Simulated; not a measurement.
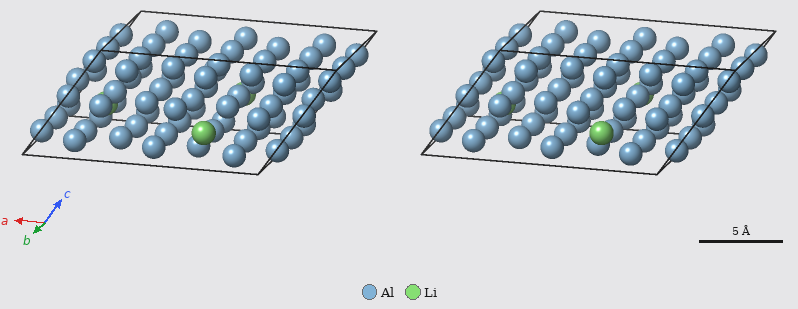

Two geometries of a defect cell of composition LiAl27, drawn at one scale. One is the start of a relaxation, the other its converged end. The picture is a spheres-only view of the larger cell on standard axes (2 times the calculation's cell) (origin shifted), seen from a free direction.

Level of theory: DFT PBE, scalar-relativistic, plane waves, PAW. Set-up: plane-wave cutoff 420 eV; k-point mesh 3 × 3 × 3; occupations gaussian; smearing width 0.1 eV; no spin polarisation; atoms relaxed in a fixed cell; force threshold 0.02 eV/Å; at most 60 steps.

**Which geometry has the lower energy?**

The left one is the relaxed one. Case: Li interstitial, charge +0, atoms relaxed. After 4 geometry steps the energy has fallen by 2.007 eV per cell of the calculation. Largest force component: 4.1 eV/Å at the start, 0.0033 eV/Å at the end. The atom that moves furthest is an Al atom (0.32 Å along [1 0 1]). Largest moves by element: Al 0.32 Å, Li 0.08 Å. The cell stays as it was. Some distances before and after: Al–Al 2.858 → 3.308 Å, Al–Al 2.858 → 3.271 Å, Al–Al 2.858 → 3.244 Å, Al–Li 1.875 → 2.246 Å. Among the angles between lasting bonds that change: Al–Li–Al 169.6° → 173.5°, Al–Li–Al 170.5° → 174.0°, Al–Li–Al 172.7° → 175.9°.

Time and hardware: a run of the PBE relaxation behind this (28 atoms in its input) needed 35 s of wall time on 4 threads of Intel Xeon 6975P-C (Granite Rapids), with a peak memory of 1.2 GiB. The command was `dft run input.yaml --threads 4 --pin off --max-ram 8192MiB --backend cpu --events-out ev --progress --plain --runs-dir out`. The host was shared, and the program was a development build.
